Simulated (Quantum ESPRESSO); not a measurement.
# Electronic-structure run of Pb

System: Pb (C2/m, 2 atoms in the cell).
Method: Kohn-Sham DFT of a periodic cell, PBEsol, PseudoDojo 0.4.1 SR PBEsol standard, no spin polarisation (Quantum ESPRESSO 7.5).

The structure derives from a Materials Project entry.

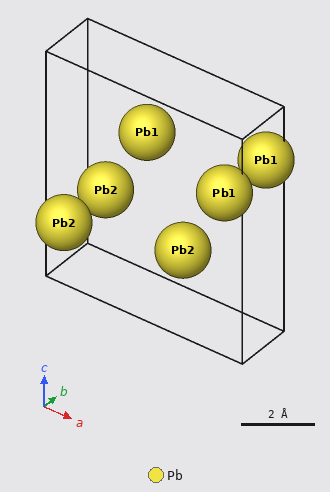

The input geometry (spheres-only view of the cell 2 times as large as that of the calculation, set on its symmetry axes, seen slightly off an axis; atoms are numbered from 1 in the order of the input). An atom can appear more than once, as a periodic image.

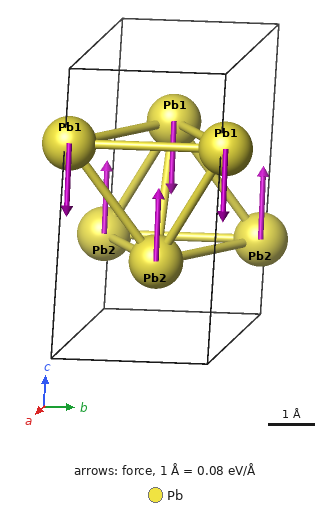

Forces on the atoms as pink arrows (ball-and-stick view of the cell 2 times as large as that of the calculation, set on its symmetry axes, seen slightly off an axis; atoms are numbered from 1 in the order of the input). The largest act on Pb1, Pb2 (0.13 eV/Å). The geometry is not a stationary point of this energy.

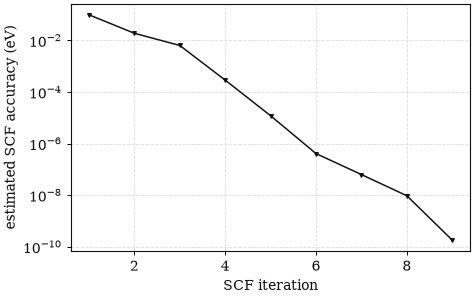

Convergence of the self-consistent field: estimated SCF accuracy against the iteration. The field takes 9 iterations in all.

The input that produced these results follows, with the program's output.

**The input**
```
&CONTROL
  calculation = 'scf'
  prefix = 'pwscf'
  outdir = './tmp'
  pseudo_dir = './pseudo'
  tprnfor = .true.
  tstress = .true.
  disk_io = 'low'
/
&SYSTEM
  ibrav = 0
  celldm(1) = 8
  nat = 2
  ntyp = 1
  ecutwfc = 56
  nbnd = 21
  occupations = 'smearing'
  smearing = 'fd'
  degauss = 0.00367493
/
&ELECTRONS
  conv_thr = 4d-10
  electron_maxstep = 120
  mixing_beta = 0.5
/
ATOMIC_SPECIES
Pb   207.2000 Pb.upf
CELL_PARAMETERS alat
  0.7177668347421  -0.4134531693582   0.0000000000000
  0.7177668347421   0.4134531693582   0.0000000000000
 -0.4997056264692   0.0000000000000   1.4397882084243
ATOMIC_POSITIONS crystal
Pb     0.9085084100    0.9085084100    0.7262922000
Pb     0.0914915900    0.0914915900    0.2737078000
K_POINTS automatic
9 9 5 0 0 0
```

**File bands.in**
```
&CONTROL
  calculation = 'bands'
  prefix = 'pwscf'
  outdir = './tmp'
  pseudo_dir = './pseudo'
  disk_io = 'low'
  verbosity = 'high'
/
&SYSTEM
  ibrav = 0
  celldm(1) = 8
  nat = 2
  ntyp = 1
  ecutwfc = 56
  nbnd = 21
  occupations = 'smearing'
  smearing = 'fd'
  degauss = 0.00367493
/
&ELECTRONS
  conv_thr = 1d-08
  electron_maxstep = 120
  mixing_beta = 0.5
  diago_full_acc = .true.
  startingwfc = 'random'
/
ATOMIC_SPECIES
Pb   207.2000 Pb.upf
CELL_PARAMETERS alat
  0.7177668347421  -0.4134531693582   0.0000000000000
  0.7177668347421   0.4134531693582   0.0000000000000
 -0.4997056264692   0.0000000000000   1.4397882084243
ATOMIC_POSITIONS crystal
Pb     0.9085084100    0.9085084100    0.7262922000
Pb     0.0914915900    0.0914915900    0.2737078000
K_POINTS crystal
60
 0.0000000000  0.0000000000  0.0000000000 1
-0.0714285714 -0.0714285714  0.0000000000 1
-0.1428571429 -0.1428571429  0.0000000000 1
-0.2142857143 -0.2142857143  0.0000000000 1
-0.2857142857 -0.2857142857  0.0000000000 1
-0.3571428571 -0.3571428571  0.0000000000 1
-0.4285714286 -0.4285714286  0.0000000000 1
-0.5000000000 -0.5000000000  0.0000000000 1
-0.5262824250 -0.5262824250  0.1702002292 1
-0.5131412125 -0.5131412125  0.3351001146 1
-0.5000000000 -0.5000000000  0.5000000000 1
-0.5464402486 -0.4535597514  0.5000000000 1
-0.5928804971 -0.4071195029  0.5000000000 1
-0.6393207457 -0.3606792543  0.5000000000 1
-0.6857609943 -0.3142390057  0.5000000000 1
-0.3142390057  0.3142390057  0.5000000000 1
-0.2693477192  0.2693477192  0.5000000000 1
-0.2244564327  0.2244564327  0.5000000000 1
-0.1795651461  0.1795651461  0.5000000000 1
-0.1346738596  0.1346738596  0.5000000000 1
-0.0897825731  0.0897825731  0.5000000000 1
-0.0448912865  0.0448912865  0.5000000000 1
 0.0000000000  0.0000000000  0.5000000000 1
-0.0676739393 -0.0676739393  0.5471142530 1
-0.1353478786 -0.1353478786  0.5942285060 1
-0.2030218179 -0.2030218179  0.6413427589 1
-0.2706957572 -0.2706957572  0.6884570119 1
-0.3383696965 -0.3383696965  0.7355712649 1
-0.4060436358 -0.4060436358  0.7826855179 1
-0.4737175750 -0.4737175750  0.8297997708 1
-0.5000000000 -0.5000000000  0.0000000000 1
-0.5523520260 -0.4476479740  0.0000000000 1
-0.6047040521 -0.3952959479  0.0000000000 1
-0.6570560781 -0.3429439219  0.0000000000 1
-0.3429439219  0.3429439219  0.0000000000 1
-0.3000759316  0.3000759316  0.0000000000 1
-0.2572079414  0.2572079414  0.0000000000 1
-0.2143399512  0.2143399512  0.0000000000 1
-0.1714719609  0.1714719609  0.0000000000 1
-0.1286039707  0.1286039707  0.0000000000 1
-0.0857359805  0.0857359805  0.0000000000 1
-0.0428679902  0.0428679902  0.0000000000 1
 0.0000000000  0.0000000000  0.0000000000 1
-0.0625000000  0.0000000000  0.0000000000 1
-0.1250000000  0.0000000000  0.0000000000 1
-0.1875000000  0.0000000000  0.0000000000 1
-0.2500000000  0.0000000000  0.0000000000 1
-0.3125000000  0.0000000000  0.0000000000 1
-0.3750000000  0.0000000000  0.0000000000 1
-0.4375000000  0.0000000000  0.0000000000 1
-0.5000000000  0.0000000000  0.0000000000 1
-0.5000000000  0.0000000000  0.5000000000 1
-0.4375000000  0.0000000000  0.4375000000 1
-0.3750000000  0.0000000000  0.3750000000 1
-0.3125000000  0.0000000000  0.3125000000 1
-0.2500000000  0.0000000000  0.2500000000 1
-0.1875000000  0.0000000000  0.1875000000 1
-0.1250000000  0.0000000000  0.1250000000 1
-0.0625000000  0.0000000000  0.0625000000 1
 0.0000000000  0.0000000000  0.0000000000 1
```

Command:
```bash
OMP_NUM_THREADS=1 mpirun -n 2 pw.x -nk 2 -in pw.in > pw.out
OMP_NUM_THREADS=1 mpirun -n 2 pw.x -nk 2 -in bands.in > bands.out
```

**The program's output**
```
This program is part of the open-source Quantum ESPRESSO suite
     for quantum simulation of materials; please cite
         "P. Giannozzi et al., J. Phys.:Condens. Matter 21 395502 (2009);
         "P. Giannozzi et al., J. Phys.:Condens. Matter 29 465901 (2017);
         "P. Giannozzi et al., J. Chem. Phys. 152 154105 (2020);
          URL
     in publications or presentations arising from this work. More details at

     Message from routine setup:
     using ibrav=0 with symmetry is DISCOURAGED, use correct ibrav instead

     K-points division:     npool     =       2
     Subspace diagonalization in iterative solution of the eigenvalue problem:
     a serial algorithm will be used

     G-vector sticks info
     --------------------
     sticks:   dense  smooth     PW     G-vecs:    dense   smooth      PW
     Sum         673     673    211                24757    24757    4325

     Using Slab Decomposition

     bravais-lattice index     =            0
     lattice parameter (alat)  =       8.0000  a.u.
     unit-cell volume          =     437.5304 (a.u.)^3
     number of atoms/cell      =            2
     number of atomic types    =            1
     number of electrons       =        28.00
     number of Kohn-Sham states=           21
     kinetic-energy cutoff     =      56.0000  Ry
     charge density cutoff     =     224.0000  Ry
     scf convergence threshold =      4.0E-10
     mixing beta               =       0.5000
     number of iterations used =            8  plain     mixing
     Exchange-correlation= PBESOL
                           (   1   4  10   8   0   0   0)

     celldm(1)=   8.000000  celldm(2)=   0.000000  celldm(3)=   0.000000
     celldm(4)=   0.000000  celldm(5)=   0.000000  celldm(6)=   0.000000

     crystal axes: (cart. coord. in units of alat)
               a(1) = (   0.717767  -0.413453   0.000000 )
               a(2) = (   0.717767   0.413453   0.000000 )
               a(3) = (  -0.499706   0.000000   1.439788 )

     reciprocal axes: (cart. coord. in units 2 pi/alat)
               b(1) = (  0.696605 -1.209327  0.241770 )
               b(2) = (  0.696605  1.209327  0.241770 )
               b(3) = ( -0.000000  0.000000  0.694547 )

     PseudoPot. # 1 for Pb read from file:
     Pb.upf
     Pseudo is Norm-conserving + core correction, Zval = 14.0
     Generated using ONCVPSP code by D. R. Hamann
     Using radial grid of 1678 points,  6 beta functions with:
                l(1) =   0
                l(2) =   0
                l(3) =   1
                l(4) =   1
                l(5) =   2
                l(6) =   2

     atomic species   valence    mass     pseudopotential
     Pb               14.00   207.20000     Pb( 1.00)

      4 Sym. Ops., with inversion, found

   Cartesian axes

     site n.     atom                  positions (alat units)
         1        Pb     tau(   1) = (   0.9412621   0.0000000   1.0457069  )
         2        Pb     tau(   2) = (  -0.0054341   0.0000000   0.3940813  )

     number of k points=   115  Fermi-Dirac smearing, width (Ry)=  0.0037

     Number of k-points >= 100: set verbosity='high' to print them.

     Dense  grid:    24757 G-vectors     FFT dimensions: (  32,  32,  60)

     Initial potential from superposition of free atoms

     starting charge      27.9962, renormalised to      28.0000
     Starting wfcs are   18 randomized atomic wfcs +    3 random wfcs

     Self-consistent Calculation

     iteration #  1     ecut=    56.00 Ry     beta= 0.50
     Davidson diagonalization with overlap
     ethr =  1.00E-02,  avg # of iterations =  5.3

     Threshold (ethr) on eigenvalues was too large:
     Diagonalizing with lowered threshold

     Davidson diagonalization with overlap
     ethr =  2.53E-05,  avg # of iterations =  6.9

     total energy              =    -281.06670599 Ry
     estimated scf accuracy    <       0.00727132 Ry

     iteration #  2     ecut=    56.00 Ry     beta= 0.50
     Davidson diagonalization with overlap
     ethr =  2.60E-05,  avg # of iterations =  2.0

     total energy              =    -281.06755163 Ry
     estimated scf accuracy    <       0.00139283 Ry

     iteration #  3     ecut=    56.00 Ry     beta= 0.50
     Davidson diagonalization with overlap
     ethr =  4.97E-06,  avg # of iterations =  2.1

     total energy              =    -281.06786361 Ry
     estimated scf accuracy    <       0.00047085 Ry

     iteration #  4     ecut=    56.00 Ry     beta= 0.50
     Davidson diagonalization with overlap
     ethr =  1.68E-06,  avg # of iterations =  1.9

     total energy              =    -281.06793130 Ry
     estimated scf accuracy    <       0.00002116 Ry

     iteration #  5     ecut=    56.00 Ry     beta= 0.50
     Davidson diagonalization with overlap
     ethr =  7.56E-08,  avg # of iterations =  1.8

     total energy              =    -281.06793276 Ry
     estimated scf accuracy    <       0.00000086 Ry

     iteration #  6     ecut=    56.00 Ry     beta= 0.50
     Davidson diagonalization with overlap
     ethr =  3.07E-09,  avg # of iterations =  2.0

     total energy              =    -281.06793301 Ry
     estimated scf accuracy    <       0.00000003 Ry

     iteration #  7     ecut=    56.00 Ry     beta= 0.50
     Davidson diagonalization with overlap
     ethr =  1.12E-10,  avg # of iterations =  2.2

     total energy              =    -281.06793301 Ry
     estimated scf accuracy    <          4.6E-09 Ry

     iteration #  8     ecut=    56.00 Ry     beta= 0.50
     Davidson diagonalization with overlap
     ethr =  1.65E-11,  avg # of iterations =  2.0

     total energy              =    -281.06793301 Ry
     estimated scf accuracy    <          7.0E-10 Ry

     iteration #  9     ecut=    56.00 Ry     beta= 0.50
     Davidson diagonalization with overlap
     ethr =  2.51E-12,  avg # of iterations =  2.0

     End of self-consistent calculation

     Number of k-points >= 100: set verbosity='high' to print the bands.

     the Fermi energy is    10.1686 ev

!    total energy              =    -281.06793301 Ry
     estimated scf accuracy    <          1.3E-11 Ry
     smearing contrib. (-TS)   =      -0.00058946 Ry
     internal energy E=F+TS    =    -281.06734355 Ry

     The total energy is F=E-TS. E is the sum of the following terms:
     one-electron contribution =     -70.85098586 Ry
     hartree contribution      =      54.68716842 Ry
     xc contribution           =     -79.20968733 Ry
     ewald contribution        =    -185.69383877 Ry

     convergence has been achieved in   9 iterations

     Forces acting on atoms (cartesian axes, Ry/au):

     atom    1 type  1   force =     0.00105080    0.00000000   -0.00493123
     atom    2 type  1   force =    -0.00105080   -0.00000000    0.00493123

     Total force =     0.007130     Total SCF correction =     0.000017

     Computing stress (Cartesian axis) and pressure

          total   stress  (Ry/bohr**3)                   (kbar)     P=      -17.57
  -0.00011717   0.00000000   0.00000002          -17.24        0.00        0.00
  -0.00000000  -0.00011695  -0.00000000           -0.00      -17.20       -0.00
   0.00000002   0.00000000  -0.00012423            0.00        0.00      -18.28

=------------------------------------------------------------------------------=
   JOB DONE.
=------------------------------------------------------------------------------=
```

**Summary**

| quantity | value |
| --- | --- |
| outcome | converged |
| space group (tolerance 0.01 Å) | C2/m (12) |
| electrons treated | 28 |
| free energy | −3824.1240 eV |
| Fermi energy | 10.169 eV |
| gap on the k-point mesh | none (metallic) |
| pressure | −1.76 GPa |
| largest force (length of the vector) | 0.130 eV/Å |
| hardware | 2 threads of AMD EPYC (Zen 5), 64 GiB of memory available, shared host |
| wall time | 40 s (CPU time 78 s) |
| peak memory | 0.24 GiB |

**Remarks**

Spin–orbit coupling is left out, which matters for Pb.
